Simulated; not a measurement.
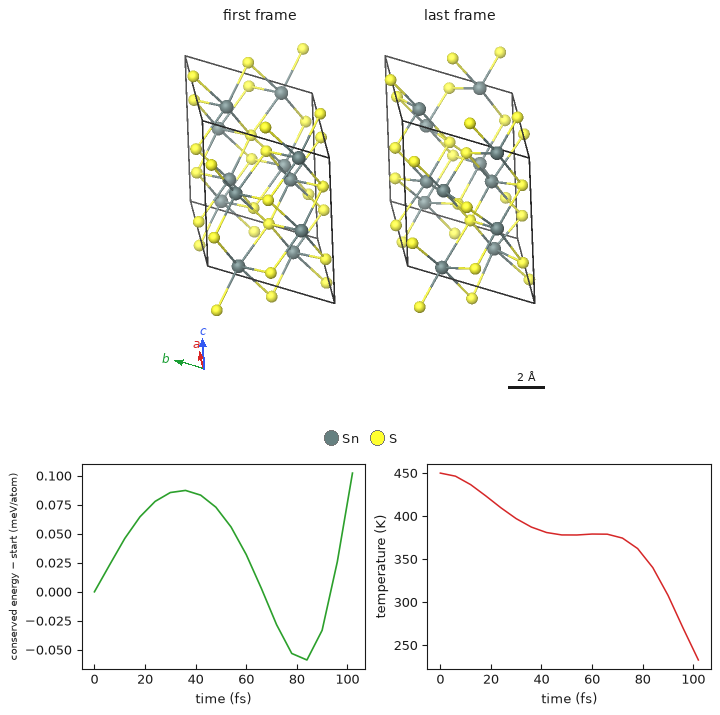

First-principles dynamics of a 16-atom cell of SnS (set up in Cmcm), 102 fs long. Style: ball-and-stick. Shown: the simulation cell, from a free direction. Bonds to atoms that aren't drawn are left out.

All numbers below come from an electronic-structure code, DFT PBEsol, scalar-relativistic, plane waves, PAW. Run with plane-wave cutoff 420 eV; k-point mesh 2 × 2 × 2; Fermi-Dirac smearing 0.0388 eV; volume 1.01 times that of the reference cell; Nosé-Hoover thermostat (NVT); set temperature 450 K; time step 6 fs.

### Is this trajectory numerically sound?

The conserved quantity stays between −0.059 and 0.1 meV per atom of its start. A straight-line fit has a slope that amounts to −0.056 meV per atom over 102 fs (0.1 % of the mean kinetic energy), and the ripple about it is 0.7 % of the kinetic energy's fluctuation. With a drift under 2 % and a ripple under 7 %, the integration is accurate. The time step of 6 fs is long for the fastest vibrations here (lightest element sulfur). The mean temperature in the second half is 336 K (standard deviation 51 K). The potential energy still changes at the end, so equilibrium isn't shown. The potential energy in the second half lies on average 16.6 meV per atom above the first frame. The mean pressure there is −0.6 GPa.

The run took 73 s on 4 threads of Intel(R) Xeon(R) Platinum 8488C (Sapphire Rapids) (shared host), peak memory 1.1 GiB.
